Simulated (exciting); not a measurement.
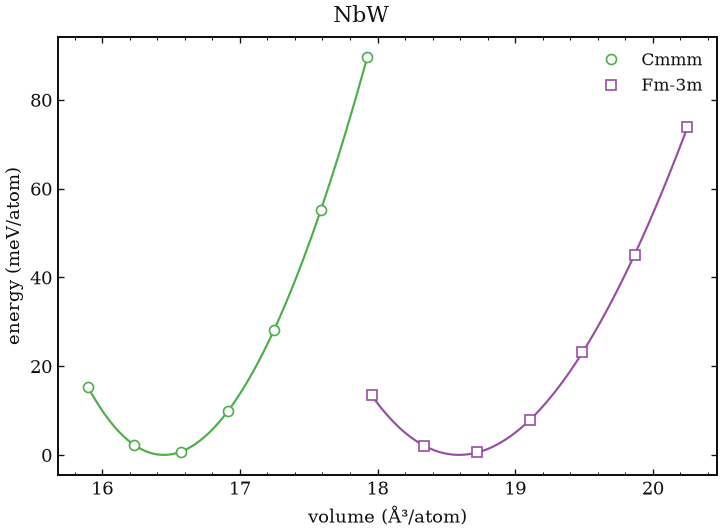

Energy against volume, with one curve for each structure, for NbW. Each energy curve has its own zero, so the curves don't rank the structures.

Settings that differ: Cmmm: k mesh 10×10×6; Fm-3m: k mesh 9×9×9.

The fitted equilibrium volumes, smallest first, are Cmmm 16.447, Fm-3m 18.592 Å³/atom. The fitted bulk moduli, smallest first, are Fm-3m 186.2, Cmmm 251.1 GPa.

Calculation (exciting sodium): all-electron LAPW DFT, no spin polarisation; energies at scaled volumes of the given cell, shape and fractions fixed, counted from the fit's minimum, third-order Birch-Murnaghan fit. Level: PBEsol.

| setting | value |
| --- | --- |
| occupations | Fermi–Dirac |
| smearing width | 0.05 eV |
| potentials | all electron LAPW+lo, shipped species files |

Limits of the calculation: the atomic fractions, and in a volume scan the shape, are frozen while scaling, which makes layered, chain and framework solids too stiff.

Cost: 14 of the runs behind this (PBEsol equation of state; inputs of 2 atoms) needed 63 s to 1.9 min of wall time each (median 85 s), on one thread of Arm Neoverse V2 or Intel Xeon 6975P-C (Granite Rapids). Launch command: `OMP_NUM_THREADS=1 exciting_smp`. The hosts were shared with other jobs.
